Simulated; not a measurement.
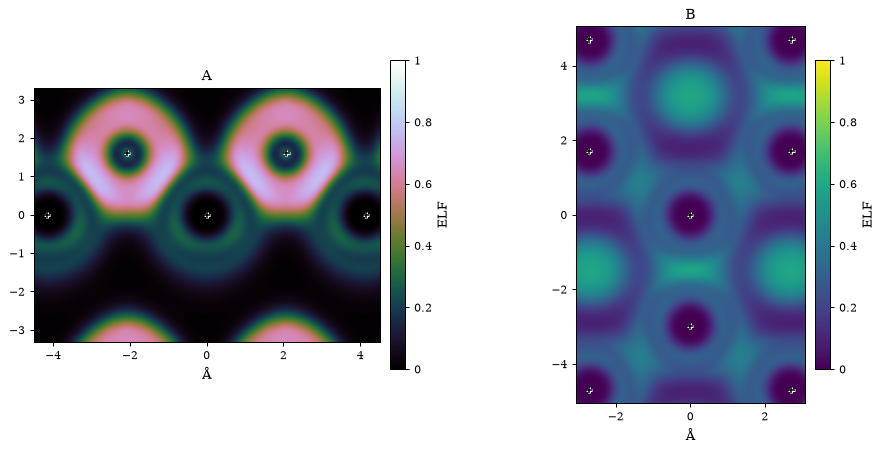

The ELF of 2 systems, each on a plane through atoms (crosses mark nuclei in the plane).

These are results of DFT r2SCAN, scalar-relativistic, plane waves, PAW, not measurements.

System 1: MnSn2, the (11̄0) plane of the conventional cell. Space group I4/mcm; not relaxed (largest force 0.3 eV/Å); spin-polarised.

```xyz
12
Lattice="6.6460 0.0000 0.0000 0.0000 6.6460 0.0000 0.0000 0.0000 5.4250" Properties=species:S:1:pos:R:3 pbc="T T T"
Mn    0.0000    0.0000    1.3562
Mn    3.3230    3.3230    4.0687
Mn    0.0000    0.0000    4.0687
Mn    3.3230    3.3230    1.3562
Sn    1.0567    4.3797    0.0000
Sn    4.3797    1.0567    2.7125
Sn    2.2663    1.0567    0.0000
Sn    5.5893    4.3797    2.7125
Sn    5.5893    2.2663    0.0000
Sn    2.2663    5.5893    2.7125
Sn    1.0567    2.2663    2.7125
Sn    4.3797    5.5893    0.0000
```

System 2: InGaAs2, the (010) plane of the conventional cell. Space group P-4m2; a structure from a database of computed crystals, not necessarily the ambient phase.

```cif
data_structure
_symmetry_space_group_name_H-M 'P 1'
_symmetry_Int_Tables_number 1
_cell_length_a 4.1533
_cell_length_b 4.1533
_cell_length_c 5.9223
_cell_angle_alpha 90.000
_cell_angle_beta 90.000
_cell_angle_gamma 90.000
_cell_volume 102.16
loop_
_atom_site_label
_atom_site_type_symbol
_atom_site_fract_x
_atom_site_fract_y
_atom_site_fract_z
_atom_site_occupancy
In1 In 0.00000 0.00000 0.50000 1
Ga1 Ga 0.50000 0.50000 0.00000 1
As1 As 0.50000 0.00000 0.76989 1
As2 As 0.00000 0.50000 0.23011 1
```

Question: Which map belongs to which system?

Answer: Panel A is system 2, InGaAs2: the plane holds In and As. In–As (2.62 Å): the ELF peaks at about 0.75 between the atoms (a shared electron pair). Panel B is system 1, MnSn2: the plane holds Sn. Sn–Sn (2.99 Å): the ELF reaches about 0.60 near the midpoint.

Cost: of two timed runs behind this (r2SCAN single point; inputs of 4 to 6 atoms), the shorter needed 98 s of wall time and the longer 7 min, on one thread of Arm Neoverse V1 or Intel Xeon at 2.5 GHz (Skylake/Cascade Lake). Launch command: `dft run input.yaml --threads 1 --pin off --max-ram 2560MiB --backend cpu --events-out ev --progress --plain --runs-dir out`. The hosts were shared with other jobs. The program was a development build.
